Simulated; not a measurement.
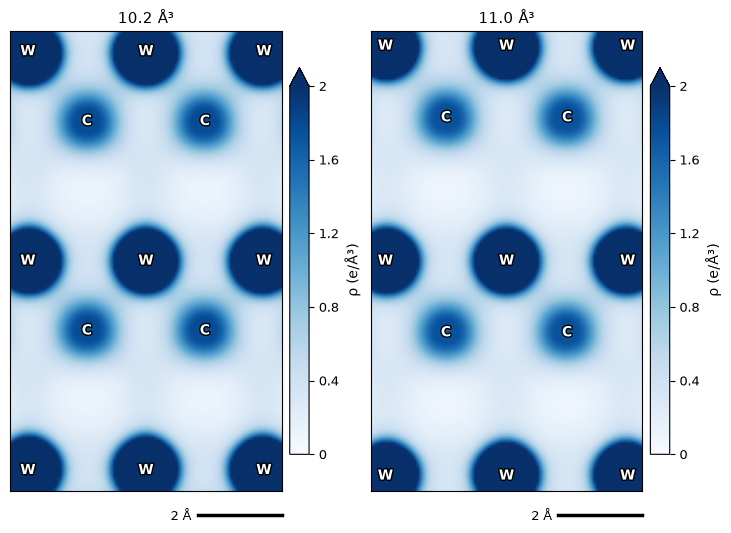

WC. The valence pseudo-density of cells scaled evenly to different volumes (given per atom above each panel), on the (110) plane of each (indices in the axes of the cell below), at one length scale and on one colour scale.

Level of theory: Kohn-Sham DFT of a periodic cell, B3LYP, built-in PAW.

The density is the valence pseudo-density of a PAW calculation; it isn't the true density close to the nuclei.

The largest cell:

```
W C
1.0
     2.96350    0.00000    0.00000
    -1.48175    2.56647    0.00000
     0.00000    0.00000    2.89223
W C
1 1
Direct
  0.00000 0.00000 0.00000
  0.66667 0.33333 0.50000
```

| volume (Å³/atom) | W–C contact in the plane (Å) | ρ at its midpoint (e/Å³) | pressure (GPa) | 
| --- | --- | --- | --- |
| 10.17 | 2.182 | 0.687 | 17.7 | 
| 10.58 | 2.212 | ? | ? | 
| 11.00 | 2.240 | 0.615 | −13.4 | 

Q: What values belong in the row with question marks?

A: Over the known rows ln ρ falls by 1.91 per Å of W–C distance (the line through the two), which gives 0.649 e/Å³ at 2.212 Å; the calculation gives 0.649 e/Å³. For the pressure, a straight line in volume between the neighbouring rows gives 2.3 GPa; the calculation gives 0.5, lower because pressure rises ever faster on compression.

Run times: 3 timed runs behind this (B3LYP single point; inputs of 2 atoms) needed 8.7 to 11 s of wall time each, on 2 threads of Arm Neoverse V1. Launch command: `dft run input.yaml --threads 2 --pin off --max-ram 5632MiB --backend cpu --events-out ev --progress --plain --runs-dir out`. The hosts were shared with other jobs. The program was a development build.
